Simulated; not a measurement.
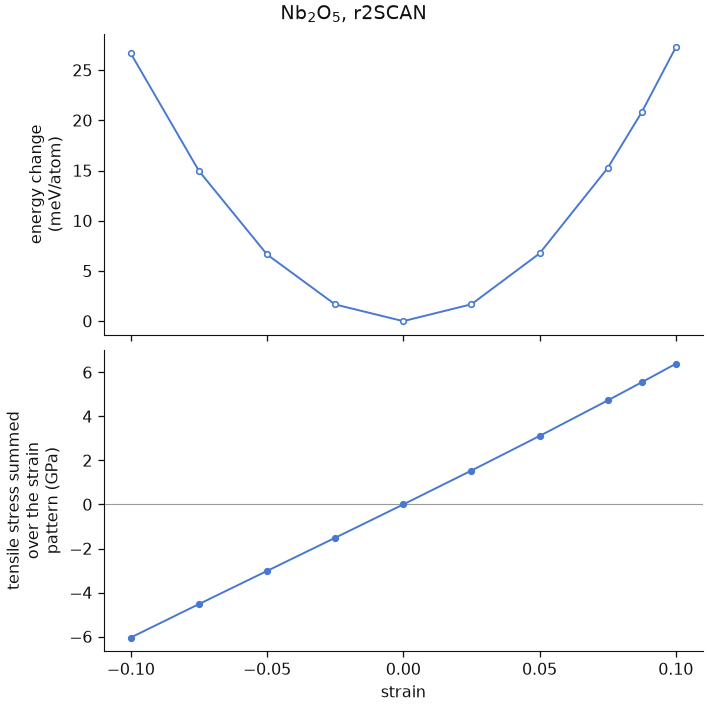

Figure. Energy change and tensile stress summed over the strain pattern against strain for Nb₂O₅, space group C2/m (No. 12).

The energy rises on both sides of the starting structure, which is therefore a minimum along this path. The energy change is 26.66 meV/atom at strain −0.1000 and 27.26 meV/atom at 0.1000; the lowest computed point is at strain 0.0000 (0.00 meV/atom). The tensile stress summed over the strain pattern rises from −6.0 GPa at strain −0.1000 to 6.4 GPa at 0.1000, and changes sign near 0.000. The slope of stress against strain at the start, which at zero pressure is the clamped-ion constant C55, is 61 GPa. The second derivative of tensile stress is 30 GPa.

How it was computed, with an electronic-structure code: homogeneous strain of a crystal along one Voigt pattern with engineering shear, fractional coordinates fixed, by plane-wave density functional theory with PAW datasets, free energies less that of the undisturbed cell; scalar-relativistic. Level: r2SCAN, no spin polarisation.

- wave cutoff: 500 eV
- k mesh: 6×6×6
- occupations: Gaussian
- smearing width: 0.05 eV
- k shift: (0, 0, 0) (mesh steps)
- start: relaxed
- strain pattern: (0, 0, 0, 0, 1, 0) (xx yy zz yz xz xy with engineering shear)

The given structure:
```xyz
7
Lattice="6.4475 -1.9119 0.0077 6.4475 1.9119 0.0077 -0.0536 0.0000 3.9824" Properties=species:S:1:pos:R:3 pbc="T T T"
Nb   10.9577    0.0000    3.7306
Nb    1.8837    0.0000    0.2671
O    10.9502    0.0000    1.9563
O     1.8912    0.0000    2.0415
O     0.0000    0.0000    0.0000
O     8.8301    0.0000    0.0263
O     4.0112    0.0000    3.9714
```

Time and hardware: 10 of the runs behind this (r2SCAN single point; inputs of 7 atoms) took 14 to 19 s of wall time each (median 16 s), on 2 threads of Intel Xeon Platinum 8259CL (Skylake/Cascade Lake). Launch command: `dft run input.yaml --threads 2 --pin off --max-ram 5120MiB --backend cpu --events-out ev --progress --plain --runs-dir out`. The hosts were shared with other jobs. The program was a development build.
